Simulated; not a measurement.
**Energy of TiCo2 along a shift of atoms along one path**

System: TiCo2 (I4₁md, 6 atoms in the cell).
Method: DFT PBEsol, scalar-relativistic, plane waves, PAW, no spin polarisation.

The 8 runs differ only in the geometry, by a shift of atoms along one path in a fixed cell. The shift s is measured from run 5: Ti1 moves along the Cartesian direction (0.00, 1.00, 0.00), and Ti2, Co3, Co4, Co5 and Co6 with it in fixed proportion. The structure derives from an entry of the Crystallography Open Database.

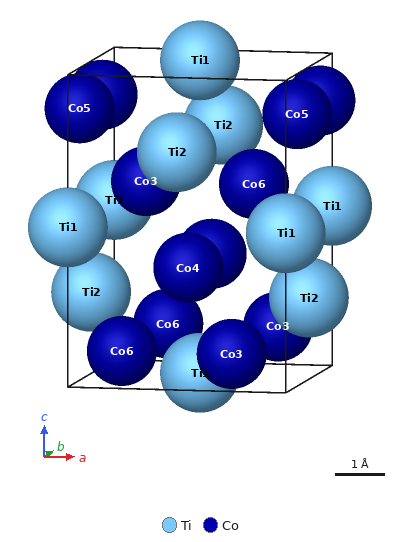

Figure 1. The structure of run 5 (spheres-only view of the cell 2 times as large as that of the calculation, set on its symmetry axes, seen slightly off an axis; atoms are numbered from 1 in the order of the input). An atom can appear more than once, as a periodic image.

### Input of run 5
```yaml
crystal:
  lattice:
    - [0.0, 3.2763183196, 3.2763183196]
    - [3.2763183196, 0.0, 3.2763183196]
    - [3.2763183196, 3.2763183196, 0.0]
  atoms:
    - { symbol: Ti, position: [0.5114457743, 0.4885542257, 0.5114457743] }
    - { symbol: Ti, position: [0.7614457743, 0.7385542257, 0.7614457743] }
    - { symbol: Co, position: [0.1203517293, 0.1275023047, 0.1203517293] }
    - { symbol: Co, position: [0.6182057633, 0.1296482707, 0.1224976953] }
    - { symbol: Co, position: [0.1224976953, 0.1296482707, 0.6182057633] }
    - { symbol: Co, position: [0.1203517293, 0.6317942367, 0.1203517293] }
basis:
  ecutwfc: 420
kpoints:
  mp_grid: { grid: [12, 12, 12] }
hamiltonian:
  xc: pbesol
scf:
  occupations: { method: gaussian, width: 0.15 }
output:
  forces: true
  stress: true
  eigenvalues: true
```

Command:
```bash
dft run input.yaml --threads 2 --pin off --max-ram 5120MiB --backend cpu --events-out ev --progress --plain --runs-dir out
```

Run 4 differs from it as follows:
```diff
-    - { symbol: Ti, position: [0.5114457743, 0.4885542257, 0.5114457743] }
-    - { symbol: Ti, position: [0.7614457743, 0.7385542257, 0.7614457743] }
-    - { symbol: Co, position: [0.1203517293, 0.1275023047, 0.1203517293] }
-    - { symbol: Co, position: [0.6182057633, 0.1296482707, 0.1224976953] }
-    - { symbol: Co, position: [0.1224976953, 0.1296482707, 0.6182057633] }
-    - { symbol: Co, position: [0.1203517293, 0.6317942367, 0.1203517293] }
+    - { symbol: Ti, position: [0.5076305162, 0.4923694838, 0.5076305162] }
+    - { symbol: Ti, position: [0.7576305162, 0.7423694838, 0.7576305162] }
+    - { symbol: Co, position: [0.1219011529, 0.1266682031, 0.1219011529] }
+    - { symbol: Co, position: [0.6204705089, 0.1280988471, 0.1233317969] }
+    - { symbol: Co, position: [0.1233317969, 0.1280988471, 0.6204705089] }
+    - { symbol: Co, position: [0.1219011529, 0.6295294911, 0.1219011529] }
```

### Results, with one run withheld

| run | shift s of Ti1 (Å) | free energy per atom, from the lowest run given (meV) | pressure (GPa) | force along the path (eV/Å) |
| --- | --- | --- | --- | --- |
| 1 | −0.2750 | 46.43 | 3.18 | 2.798 |
| 2 | −0.1750 | 11.13 | 0.88 | 1.423 |
| 3 | −0.0500 | 0.00 | 0.15 | −0.357 |
| 4 | −0.0250 | ? | ? | ? |
| 5 | 0.0000 | 5.94 | 0.54 | −1.069 |
| 6 | 0.0500 | 17.80 | 1.31 | −1.775 |
| 7 | 0.0750 | 25.91 | 1.84 | −2.121 |
| 8 | 0.1000 | 35.46 | 2.46 | −2.462 |

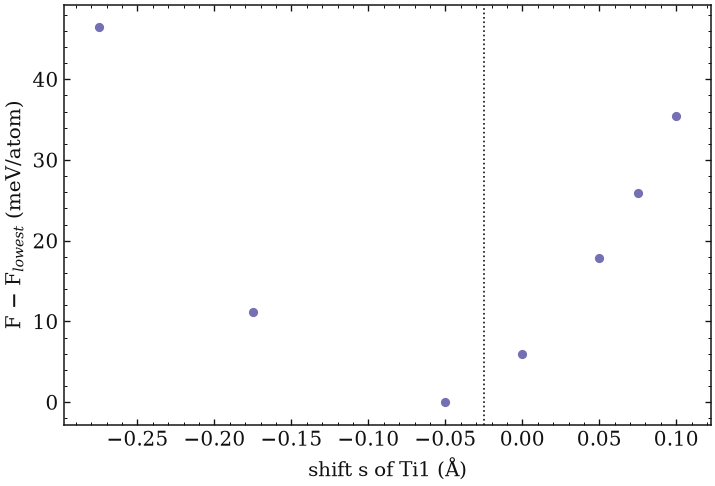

Figure 2. Free energy per atom of the runs given; the dotted line marks run 4.

Fit the runs given and predict run 4.

A cubic polynomial in the coordinate, fitted to the 7 runs given, misses them by at most 0.04 meV per atom. With x = s + 0.0393, it reads F = 0.80892 + 84.227 x + 1181.3 x² + 11.294 x³ (meV per atom). At run 4 it gives 2.25 meV per atom, and the run itself gives 2.23. The slope of the fit gives a force −dF/ds of −0.708 eV/Å along the path (summed over the atoms that move), and the printed forces give −0.713 eV/Å. The fit has its minimum at s = −0.0750 Å.

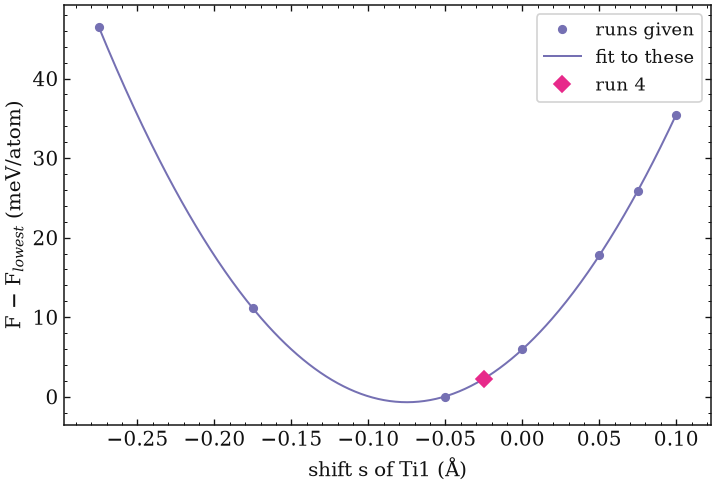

Figure 3. The fit and the withheld run.

### Output, shortened to warnings, some set-up lines, iterations and results (run 4)
```
Basis set: ecut = 420 eV, 1363 PW (Γ), exchange–correlation on 64×64×64 points (8 copies of the dense FFT grid, shifted against one another)
Symmetry: 8 space group operations
k-points: 163 of 1728 (time reversal used)
Initial density: superposition of atomic densities (neutral atoms: chi_scale 0, normalization atom), corrected by the library's trained network
[...]
SCF iter   1: F=—  HF=-25321.928452 eV  |F-HF|=—  |Δ(HF+E_count)|=         —  Δρ=2.71e-2  dr2=3.24e-1  ethr=1.77e-3  ⟨swp⟩=3.7  Hψ=26053  notcnv=0
SCF iter   2: F=—  HF=-25321.896227 eV  |F-HF|=—  |Δ(HF+E_count)|=   3.22e-2  Δρ=5.09e-3  dr2=1.34e-2  ethr=3.53e-4  ⟨swp⟩=3.0  Hψ=15185  notcnv=0  defer=378
SCF iter   3: F=—  HF=-25321.894853 eV  |F-HF|=—  |Δ(HF+E_count)|=   1.37e-3  Δρ=1.81e-3  dr2=1.94e-3  ethr=1.46e-5  ⟨swp⟩=1.0  Hψ=8753  notcnv=0  defer=378
SCF iter   4: F=—  HF=-25321.894587 eV  |F-HF|=—  |Δ(HF+E_count)|=   2.66e-4  Δρ=3.51e-4  dr2=4.41e-5  ethr=2.11e-6  ⟨swp⟩=2.0  Hψ=10724  notcnv=0  defer=378
SCF iter   5: F=—  HF=-25321.894613 eV  |F-HF|=—  |Δ(HF+E_count)|=   2.62e-5  Δρ=1.32e-4  dr2=5.42e-6  ethr=4.79e-8  ⟨swp⟩=2.1  Hψ=16184  notcnv=0  defer=378
SCF iter   6: F=—  HF=-25321.894611 eV  |F-HF|=—  |Δ(HF+E_count)|=   1.59e-6  Δρ=5.01e-5  dr2=1.14e-6  ethr=5.89e-9  ⟨swp⟩=2.0  Hψ=11586  notcnv=0  defer=378
SCF iter   7: F=—  HF=-25321.894611 eV  |F-HF|=—  |Δ(HF+E_count)|=   4.78e-8  Δρ=2.02e-5  dr2=1.81e-7  ethr=1.23e-9  ⟨swp⟩=2.1  Hψ=14093  notcnv=0  defer=378
SCF iter   8: F=-25321.894611 eV  HF=-25321.894611 eV  |F-HF|=5.84e-9  |Δ(HF+E_count)|=   1.02e-8  Δρ=2.86e-6  dr2=7.66e-9  ethr=1.09e-10  ⟨swp⟩=7.8  Hψ=30599  notcnv=0
SCF 1 converged in 8 iterations: F = -25321.894611 eV  dr2 = 7.66e-9
SCF converged after 8 iterations
Free energy (F): -25321.894611 eV
Harris-Foulkes:  -25321.894611 eV  (|F-HF|=5.84e-9)
Internal energy: -25321.800750 eV  (E = F + TS)
E sigma→0 (E₀):  -25321.847681 eV
Entropy (-TS):   -0.093861 eV (-15.644 meV/atom)
Fermi energy:    18.289013 eV
--- Per-component energies (eV) ---
  E_band       = -1204.697708
  E_kinetic    = 2381.187828
  E_local      = -13929.212161  (includes V_loc(G=0)·N_el)
  E_nonlocal   = 1828.583663
  E_hartree    = 5936.478530
  E_xc         = -832.681847
  E_vxc        = -1072.104215  (∫ρ·V_xc dr)
  E_paw        = -7971.606581  (= ΣΔE_a)
  E_vpaw       = -2286.101623  (= ΣTr[D̂ρ^β])
  E_aug_tail   = 0.000523  (compensation charges beyond the density's cutoff)
  E_ewald      = -12735.583152
  E_core_change = 1.032446  (= ΣΔE_core)
  E_smearing   = -0.093861  (= −TS)
  E_closure    = 0.000000  (closes the sum)
  Σ components = -25321.894611   (vs F -25321.894611, Δ=0.00e0)
--- Forces (eV/Å), atoms counted from 1 ---
  atom   1  Ti     0.00000000    -0.24591450     0.00000000
  atom   2  Ti     0.00000000    -0.24591450    -0.00000000
  atom   3  Co     0.02842850     0.12295812     0.02842850
  atom   4  Co    -0.02842850     0.12295812     0.02842850
  atom   5  Co     0.02842850     0.12295812    -0.02842850
  atom   6  Co    -0.02842850     0.12295812    -0.02842850
  max |Σ_I F_I| component: 3.48e-6 eV/Å
--- Stress (GPa, compression-positive) ---
        0.229002       0.000000       0.000000
        0.000000       0.432675       0.000000
        0.000000       0.000000       0.229002
  P = ⅓ Tr σ = 0.2969 GPa (2.969 kbar)
```

Notes: The run has no spin polarisation, so a magnetic state may lie lower.

Run times: 8 timed runs behind this (PBEsol single point; inputs of 6 atoms) needed 31 to 33 s of wall time each (median 33 s), on 2 threads of Arm Neoverse V1. The hosts were shared with other jobs. The program was a development build.
